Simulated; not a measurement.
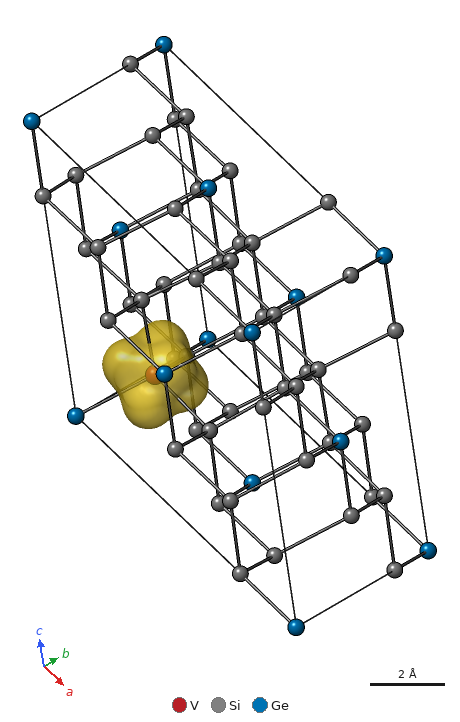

VSi27Ge4 (cell with a defect). Isosurfaces of the magnetisation density (up minus down) at +0.02 (yellow) and −0.02 e/Å³ (cyan), seen slightly off an axis. Sticks mark near contacts.

Spin-polarised.

All numbers below come from DFT PBE, scalar-relativistic, plane waves, PAW.

The density is the valence pseudo-density of a PAW calculation; it isn't the true density close to the nuclei.

```
V Si Ge
1.0
    -5.50071    5.50071    5.50071
     5.50071   -5.50071    5.50071
     5.50071    5.50071   -5.50071
V Si Ge
1 27 4
Direct
  0.25617 0.25617 0.25617
  0.75271 0.75271 0.25302
  0.75271 0.25302 0.75271
  0.25302 0.75271 0.75271
  0.50647 0.24862 0.24862
  0.99891 0.75059 0.24974
  0.99891 0.24974 0.75059
  0.49925 0.74946 0.74946
  0.74946 0.74946 0.49925
  0.24862 0.24862 0.50647
  0.24974 0.75059 0.99891
  0.75059 0.24974 0.99891
  0.74946 0.49925 0.74946
  0.24974 0.99891 0.75059
  0.24862 0.50647 0.24862
  0.75059 0.99891 0.24974
  0.50075 0.74854 0.50075
  0.99796 0.24656 0.50103
  0.99912 0.74556 0.99912
  0.50103 0.24656 0.99796
  0.50075 0.50075 0.74854
  0.99912 0.99912 0.74556
  0.99796 0.50103 0.24656
  0.50103 0.99796 0.24656
  0.74854 0.50075 0.50075
  0.24656 0.99796 0.50103
  0.24656 0.50103 0.99796
  0.74556 0.99912 0.99912
  0.00084 0.50022 0.50022
  0.50022 0.00084 0.50022
  0.50022 0.50022 0.00084
  0.99878 0.99878 0.99878
```

Which atoms carry the moments, and with what signs?

The largest spin moments sit on V: +1.0 μB in one cell of 32 atoms: a single local moment. The cell of the calculation (32 atoms) carries 1.0 μB of net spin moment. Only one sign reaches the isovalue.

Run time: the PBE relaxation behind this (32 atoms in its input) needed 3.8 min on 4 threads of Arm Neoverse V1, with a peak memory of 2.2 GiB. The command was `dft run input.yaml --threads 4 --pin off --max-ram 10240MiB --backend cpu --events-out ev --progress --plain --runs-dir out`. The host was shared, so the time is rough. The program was a development build.
